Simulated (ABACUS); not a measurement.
**Run report: GaN, geometry relaxation (part 1 of 3)**

GaN (2 atoms in the cell), computed with Kohn-Sham DFT of a periodic cell, PBEsol, PseudoDojo NC SR 0.4.1 PBEsol standard, no spin polarisation (ABACUS 3.10.1).

The structure derives from a Materials Project entry.

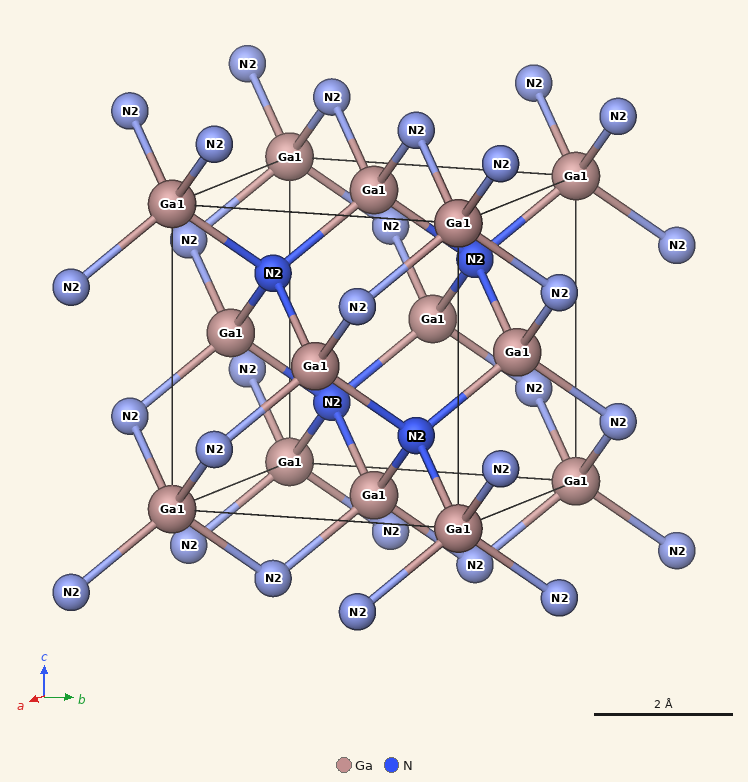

*The structure as given in the input (ball-and-stick view of the cell 4 times as large as that of the calculation, set on its symmetry axes, seen slightly off an axis; neighbours outside the cell are drawn fainter; atoms are numbered from 1 in the order of the input).*

Near neighbours in the crystal (not all of them lie inside the picture): Ga has 4 N at 1.95 Å; N has 4 Ga at 1.95 Å.

**Summary**

| quantity | value |
| --- | --- |
| outcome | converged |
| space group (tolerance 0.01 Å) | F-43m (216) |
| electrons treated | 18 |
| free energy | −2360.0533 eV |
| Fermi energy | 11.432 eV |
| gap on the k-point mesh | 1.74 eV |
| pressure | 0.01 GPa |
| final volume | 22.77 Å³ |
| largest force (length of the vector) at the end | under 0.001 eV/Å |
| final cell | a = 3.182 Å, b = 3.182 Å, c = 3.182 Å, α = 60.00°, β = 60.00°, γ = 60.00° |
| hardware | 4 threads of AMD EPYC (Zen 3), 16 GiB of memory available, shared host |

**Input**
```
INPUT_PARAMETERS
suffix              GaN
calculation         cell-relax
basis_type          pw
pseudo_dir          ./
latname             fcc
symmetry            1
dft_functional      pbesol
ecutwfc             84
pseudo_rcut         10
nspin               1
nbands              13
ks_solver           dav
smearing_method     fd
smearing_sigma      0.00367493
scf_thr             1e-08
scf_nmax            100
mixing_type         broyden
mixing_beta         0.7
cal_force           1
cal_stress          1
relax_nmax          60
force_thr_ev        0.01
relax_method        cg
out_stru            1
stress_thr          1
kpar                4
```

**File STRU**
```
ATOMIC_SPECIES
Ga 69.7230 Ga.upf
N 14.0070 N.upf

LATTICE_CONSTANT
8.5169979397

ATOMIC_POSITIONS
Direct

Ga
0.0
1
0.0000000000 0.0000000000 0.0000000000 1 1 1

N
0.0
1
0.7500000000 0.7500000000 0.7500000000 1 1 1
```

**File KPT**
```
K_POINTS
0
Gamma
8 8 8 0 0 0
```

Launched with:
```bash
OMP_NUM_THREADS=1 mpirun -np 4 abacus > log
```

**What the program printed**
```
ABACUS v3.10.1

               Atomic-orbital Based Ab-initio Computation at UStc

 ------------------------------------------------------------------------------------

 READING GENERAL INFORMATION
                           global_out_dir = OUT.GaN/
                           global_in_card = INPUT
                               pseudo_dir = ./
                              orbital_dir =
                                    DSIZE = 4
                                    GSIZE = 1

 READING UNITCELL INFORMATION
                                    ntype = 2
                  lattice constant (Bohr) = 8.517
              lattice constant (Angstrom) = 4.507

 READING ATOM TYPE 1
                               atom label = Ga
                      L=0, number of zeta = 1
                      L=1, number of zeta = 1
                      L=2, number of zeta = 1
             number of atom for this type = 1

 READING ATOM TYPE 2
                               atom label = N
                      L=0, number of zeta = 1
                      L=1, number of zeta = 1
                      L=2, number of zeta = 1
             number of atom for this type = 1

                        TOTAL ATOM NUMBER = 2
DIRECT COORDINATES
    atom                   x                   y                   z     mag                  vx                  vy                  vz
taud_Ga1            0.0000000000        0.0000000000        0.0000000000  0.0000        0.0000000000        0.0000000000        0.0000000000
taud_N1            0.7500000000        0.7500000000        0.7500000000  0.0000        0.0000000000        0.0000000000        0.0000000000

                          Volume (Bohr^3) = 154.454
                             Volume (A^3) = 22.8877

 Lattice vectors: (Cartesian coordinate: in unit of a_0)
                 -0.5                  +0                +0.5
                   +0                +0.5                +0.5
                 -0.5                +0.5                  +0
 Reciprocal vectors: (Cartesian coordinate: in unit of 2 pi/a_0)
                   -1                  -1                  +1
                   +1                  +1                  +1
                   -1                  +1                  -1
 The esolver type has been set to : ksdft_pw

                PAO radial cut off (Bohr) = 10

 Read in pseudopotential file is Ga.upf
                     pseudopotential type = NC
          exchange-correlation functional = PBESOL
                 nonlocal core correction = 1
                        valence electrons = 13
                                     lmax = 2
                           number of zeta = 3
                     number of projectors = 6
                           L of projector = 0
                           L of projector = 0
                           L of projector = 1
                           L of projector = 1
                           L of projector = 2
                           L of projector = 2
                PAO radial cut off (Bohr) = 10

 Read in pseudopotential file is N.upf
                     pseudopotential type = NC
          exchange-correlation functional = PBESOL
                 nonlocal core correction = 1
                        valence electrons = 5
                                     lmax = 1
                           number of zeta = 2
                     number of projectors = 4
                           L of projector = 0
                           L of projector = 0
                           L of projector = 1
                           L of projector = 1
     initial pseudo atomic orbital number = 13

 SETUP THE ELECTRONS NUMBER
            electron number of element Ga = 13
      total electron number of element Ga = 13
             electron number of element N = 5
       total electron number of element N = 5
            AUTOSET number of electrons:  = 18
                           occupied bands = 9
                                   NBANDS = 13
                                   NLOCAL = 18

%%%%%%%%%%%%%%%%%%%%%%%%%%%%%%%%%%%%%%%%%%%%%%%%%%%%%%%%%%%%%%%%%%%%%%%%%%%%%%%%%%%%%%%%%%%%%%%%%%%%%%%%%%
 Warning: the number of valence electrons in pseudopotential > 3 for Ga: [Ar] 3d10 4s2 4p1
 Pseudopotentials with additional electrons can yield (more) accurate outcomes, but may be less efficient.
 If you're confident that your chosen pseudopotential is appropriate, you can safely ignore this warning.
%%%%%%%%%%%%%%%%%%%%%%%%%%%%%%%%%%%%%%%%%%%%%%%%%%%%%%%%%%%%%%%%%%%%%%%%%%%%%%%%%%%%%%%%%%%%%%%%%%%%%%%%%%

 SETUP THE PLANE WAVE BASIS
 energy cutoff for charge/potential (unit:Ry) = 336
            fft grid for charge/potential = [ 36, 36, 36 ]
                        fft grid division = [ 1, 1, 1 ]
        big fft grid for charge/potential = [ 36, 36, 36 ]
                                     nbxx = 46656
                                     nrxx = 46656

 SETUP PLANE WAVES FOR CHARGE/POTENTIAL
                    number of plane waves = 16145
                         number of sticks = 847

 PARALLEL PW FOR CHARGE/POTENTIAL
     PROC   COLUMNS(POT)             PW
        1            847          16145
 --------------- sum -------------------
        1            847          16145
                            number of |g| = 208
                                  max |g| = 616
                                  min |g| = 0

----------- Double Check Mixing Parameters Begin ------------
mixing_type: broyden
mixing_beta: 0.7
mixing_gg0: 1
mixing_gg0_min: 0.1
mixing_ndim: 8
----------- Double Check Mixing Parameters End ------------

 LATTICE VECTORS: (CARTESIAN COORDINATE: IN UNIT OF A0)
                 -0.5                  +0                +0.5
                   +0                +0.5                +0.5
                 -0.5                +0.5                  +0
                       right hand lattice = 1
                                   NORM_A = 0.707107
                                   NORM_B = 0.707107
                                   NORM_C = 0.707107
                           ALPHA (DEGREE) = 60
                           BETA  (DEGREE) = 60
                           GAMMA (DEGREE) = 60

 The lattice vectors have been changed (STRU_SIMPLE.cif)

(for optimal symmetric configuration:)
                             BRAVAIS TYPE = 3
                     BRAVAIS LATTICE NAME = 03. Cubic F (face-centered)
                                    ibrav = 3
                                    IBRAV = 3
                                  BRAVAIS = FACE CENTERED CUBIC
                       LATTICE CONSTANT A = 1
Original cell was already a primitive cell.
                        ROTATION MATRICES = 48
              PURE POINT GROUP OPERATIONS = 24
                   SPACE GROUP OPERATIONS = 24
                                       C2 = 3
                                       C3 = 8
                                       C4 = 0
                                       C6 = 0
                                       S1 = 6
                                       S3 = 0
                                       S4 = 6
                                       S6 = 0
                              POINT GROUP = T_d
                                       C2 = 3
                                       C3 = 8
                                       C4 = 0
                                       C6 = 0
                                       S1 = 6
                                       S3 = 0
                                       S4 = 6
                                       S6 = 0
               POINT GROUP IN SPACE GROUP = T_d

 SETUP K-POINTS
                                    nspin = 1
                   Input type of k points = Monkhorst-Pack(Gamma)
                                   nkstot = 512
                       right hand lattice = 1
(for reciprocal lattice: )
                             BRAVAIS TYPE = 2
                     BRAVAIS LATTICE NAME = 02. Cubic I (body-centered)
                                    ibrav = 2
                       right hand lattice = 1
(for k-lattice: )
                             BRAVAIS TYPE = 2
                     BRAVAIS LATTICE NAME = 02. Cubic I (body-centered)
                                    ibrav = 2
                       right hand lattice = 1
                        ROTATION MATRICES = 48
                               nkstot_ibz = 29
K-POINTS REDUCTION ACCORDING TO SYMMETRY
     IBZ    DIRECT_X    DIRECT_Y    DIRECT_Z  WEIGHT  ibz2bz
       1  0.00000000  0.00000000  0.00000000  0.0020       0
       2  0.12500000  0.12500000  0.12500000  0.0156       1
       3  0.25000000  0.25000000  0.25000000  0.0156       2
       4  0.37500000  0.37500000  0.37500000  0.0156       3
       5  0.50000000  0.50000000  0.50000000  0.0078       4
       6  0.12500000  0.12500000  0.00000000  0.0117       9
       7  0.25000000  0.25000000  0.12500000  0.0469      10
       8  0.37500000  0.37500000  0.25000000  0.0469      11
       9  0.50000000  0.50000000  0.37500000  0.0469      12
      10  0.50000000  0.37500000  0.37500000  0.0469      13
      11  0.37500000  0.25000000  0.25000000  0.0469      14
      12  0.12500000  0.12500000  0.25000000  0.0234      15
      13  0.25000000  0.25000000  0.00000000  0.0117      18
      14  0.37500000  0.37500000  0.12500000  0.0469      19
      15  0.50000000  0.50000000  0.25000000  0.0469      20
      16 -0.37500000  0.37500000  0.37500000  0.0469      21
      17  0.50000000  0.25000000  0.25000000  0.0234      22
      18  0.37500000  0.37500000  0.00000000  0.0117      27
      19  0.50000000  0.50000000  0.12500000  0.0469      28
      20 -0.25000000  0.37500000  0.37500000  0.0234      29
      21  0.50000000  0.50000000  0.00000000  0.0059      36
      22  0.37500000  0.25000000  0.12500000  0.0469      83
      23  0.50000000  0.37500000  0.25000000  0.0938      84
      24  0.50000000  0.37500000 -0.37500000  0.0469      85
      25  0.50000000  0.37500000  0.12500000  0.0469      92
      26  0.50000000  0.37500000 -0.25000000  0.0938      93
      27 -0.37500000  0.37500000  0.25000000  0.0469      94
      28 -0.12500000  0.50000000  0.37500000  0.0234     101
      29  0.50000000  0.25000000 -0.25000000  0.0117     166

                               nkstot now = 29
[... K-POINTS DIRECT COORDINATES: 29 rows ...]

           k-point number in this process = 8
       minimum distributed K point number = 7
[... stars of the k points ...]

[... K-POINTS CARTESIAN COORDINATES: 8 rows ...]

[... K-POINTS DIRECT COORDINATES: 8 rows ...]

 SETUP PLANE WAVES FOR WAVE FUNCTIONS
     energy cutoff for wavefunc (unit:Ry) = 84
              fft grid for wave functions = [ 36, 36, 36 ]
                    number of plane waves = 2445
                         number of sticks = 241

 PARALLEL PW FOR WAVE FUNCTIONS
     PROC   COLUMNS(POT)             PW
        1            241           2445
 --------------- sum -------------------
        1            241           2445

 SETUP NONLOCAL PSEUDOPOTENTIALS IN PLANE WAVE BASIS
 Ga non-local projectors:
 projector 1 L=0
 projector 2 L=0
 projector 3 L=1
 projector 4 L=1
 projector 5 L=2
 projector 6 L=2
 N non-local projectors:
 projector 1 L=0
 projector 2 L=0
 projector 3 L=1
 projector 4 L=1
      TOTAL NUMBER OF NONLOCAL PROJECTORS = 26

 Init Non-Local PseudoPotential table :
 Init Non-Local-Pseudopotential done.

                                     npwx = 2021

 Make real space PAO into reciprocal space.
       max mesh points in Pseudopotential = 1001
     dq(describe PAO in reciprocal space) = 0.01
                                    max q = 1841

 number of pseudo atomic orbitals for Ga is 3
WARNING: norm of atomic wavefunction # 2 of atomic type Ga is 0.999997, renormalized
WARNING: norm of atomic wavefunction # 3 of atomic type Ga is 0.998782, renormalized

 number of pseudo atomic orbitals for N is 2
WARNING: norm of atomic wavefunction # 2 of atomic type N is 0.999999, renormalized

 -------------------------------------------
 STEP OF RELAXATION : 1
 -------------------------------------------
                                 init_chg = atomic

 PW ALGORITHM --------------- ION=   1  ELEC=   1--------------------------------

 Density error is 0.47673969178
                          Error Threshold = 0.01
----------------------------------------------------------
     Energy           Rydberg                 eV
----------------------------------------------------------
 E_KohnSham     -173.2651946884      -2357.3939128422
 E_Harris       -173.3837914903      -2359.0075051118
 E_Fermi        0.7341041848         9.9879998396
----------------------------------------------------------

 PW ALGORITHM --------------- ION=   1  ELEC=   2--------------------------------

 Density error is 0.279210118868
                          Error Threshold = 0.00264855384322
----------------------------------------------------------
     Energy           Rydberg                 eV
----------------------------------------------------------
 E_KohnSham     -173.4074176551      -2359.3289555755
 E_Harris       -173.6325836496      -2362.3924960958
 E_Fermi        0.9226492790         12.5532874493
----------------------------------------------------------

 PW ALGORITHM --------------- ION=   1  ELEC=   3--------------------------------

 Density error is 0.00168710742945
                          Error Threshold = 0.00155116732704
----------------------------------------------------------
     Energy           Rydberg                 eV
----------------------------------------------------------
 E_KohnSham     -173.4604226063      -2360.0501249335
 E_Harris       -173.3923007251      -2359.1232791903
 E_Fermi        0.8298261181         11.2903635553
----------------------------------------------------------

 PW ALGORITHM --------------- ION=   1  ELEC=   4--------------------------------

 Density error is 7.57911250183e-05
                          Error Threshold = 9.37281905251e-06
----------------------------------------------------------
     Energy           Rydberg                 eV
----------------------------------------------------------
 E_KohnSham     -173.4606288094      -2360.0529304702
 E_Harris       -173.4889760555      -2360.4386145397
 E_Fermi        0.8329970395         11.3335061537
----------------------------------------------------------

 PW ALGORITHM --------------- ION=   1  ELEC=   5--------------------------------

 Density error is 9.59425056064e-06
                          Error Threshold = 4.21061805657e-07
----------------------------------------------------------
     Energy           Rydberg                 eV
----------------------------------------------------------
 E_KohnSham     -173.4606300308      -2360.0529470888
 E_Harris       -173.4658553437      -2360.1240411187
 E_Fermi        0.8331752922         11.3359314074
----------------------------------------------------------

 PW ALGORITHM --------------- ION=   1  ELEC=   6--------------------------------

 Density error is 2.38638971338e-06
                          Error Threshold = 5.33013920035e-08
----------------------------------------------------------
     Energy           Rydberg                 eV
----------------------------------------------------------
 E_KohnSham     -173.4606323251      -2360.0529783047
 E_Harris       -173.4542884167      -2359.9666650024
 E_Fermi        0.8334924453         11.3402464955
----------------------------------------------------------

 PW ALGORITHM --------------- ION=   1  ELEC=   7--------------------------------

 Density error is 1.84770538358e-07
                          Error Threshold = 1.32577206299e-08
----------------------------------------------------------
     Energy           Rydberg                 eV
```
